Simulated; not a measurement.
System: KBr, space group Pm-3m (No. 221).

The given structure:
```xyz
2
Lattice="4.0435 0.0000 0.0000 0.0000 4.0435 0.0000 0.0000 0.0000 4.0435" Properties=species:S:1:pos:R:3 pbc="T T T"
K     0.0000    0.0000    0.0000
Br    2.0217    2.0217    2.0217
```

Method: all atoms of one element of a crystal moved along a line, all else fixed, by plane-wave density functional theory with PAW datasets, free energies less that of the undisturbed cell, pressure positive in compression; scalar-relativistic. Level: LDA, no spin polarisation.

- wave cutoff: 420 eV
- k mesh: 6×6×6
- occupations: Gaussian
- smearing width: 0.05 eV
- k shift: (0, 0, 0) (mesh steps)
- start: as given
- moved element: Br
- direction: (0, 1, 0) (Cartesian unit vector)

The points at displacement −0.375, −0.125, 0.25 and 0.5 follow from computed ones by symmetry.

Describe the result: the energy change, force along the direction (sum over moved atoms) and pressure against displacement. The displacement takes the values −0.5000, −0.3750, −0.2500, −0.1250, 0.0000, 0.0625, 0.1250, 0.1875, 0.2500, 0.3125, 0.3750, 0.4375, 0.5000 Å.

The energy change is 0.0390 eV/cell at displacement −0.5000 Å and 0.0390 eV/cell at 0.5000 Å; the lowest computed point is at displacement 0.0000 Å (0.0000 eV/cell), and no other minimum shows. The force along the direction (sum over moved atoms) falls from 0.1721 eV/Å at displacement −0.5000 Å to −0.1721 eV/Å at 0.5000 Å, and changes sign near 0.00 Å. The pressure goes from −1.614 GPa at displacement −0.5000 Å to −1.614 GPa at 0.5000 Å, not monotonically, with a low of −2.641 GPa at 0.0000 Å. The harmonic force constant k (E = k x²/2 near the start) is 0.275 eV/Å².

| displacement (Å) | energy change (eV/cell) | force along the direction (sum over moved atoms) (eV/Å) | pressure (GPa) |
| --- | --- | --- | --- |
| −0.5000 | 0.0390 | 0.1721 | −1.614 |
| −0.3750 | 0.0209 | 0.1190 | −2.056 |
| −0.2500 | 0.0089 | 0.0738 | −2.379 |
| −0.1250 | 0.0022 | 0.0350 | −2.575 |
| 0.0000 | 0.0000 | 0.0000 | −2.641 |
| 0.0625 | 0.0005 | −0.0173 | −2.625 |
| 0.1250 | 0.0022 | −0.0350 | −2.575 |
| 0.1875 | 0.0049 | −0.0537 | −2.493 |
| 0.2500 | 0.0089 | −0.0738 | −2.379 |
| 0.3125 | 0.0142 | −0.0955 | −2.233 |
| 0.3750 | 0.0209 | −0.1190 | −2.056 |
| 0.4375 | 0.0291 | −0.1446 | −1.849 |
| 0.5000 | 0.0390 | −0.1721 | −1.614 |

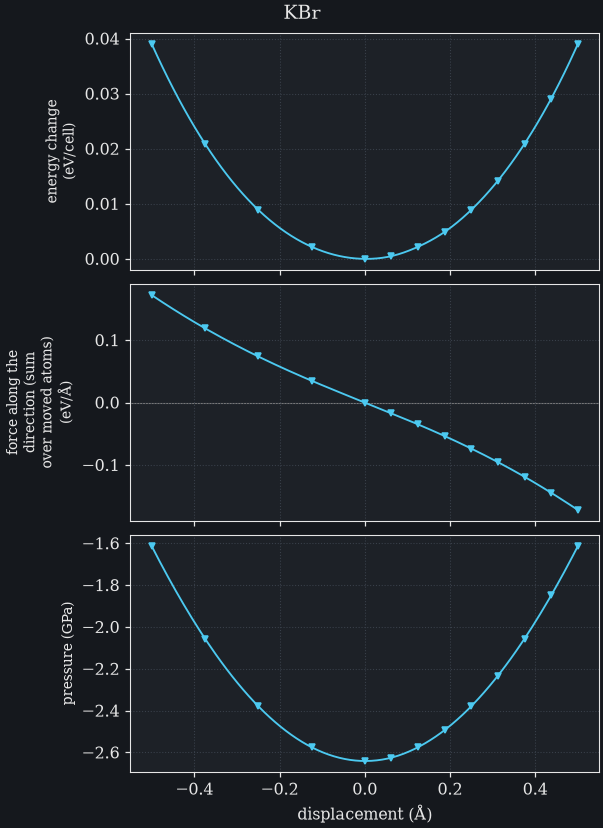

Limits of the calculation: reference crystal is not relaxed.

Time and hardware: 9 of the runs behind this (LDA single point; inputs of 2 atoms) took 0.96 to 2.6 s of wall time each (median 2.5 s), on one thread (processor not recorded). The program was a development build.
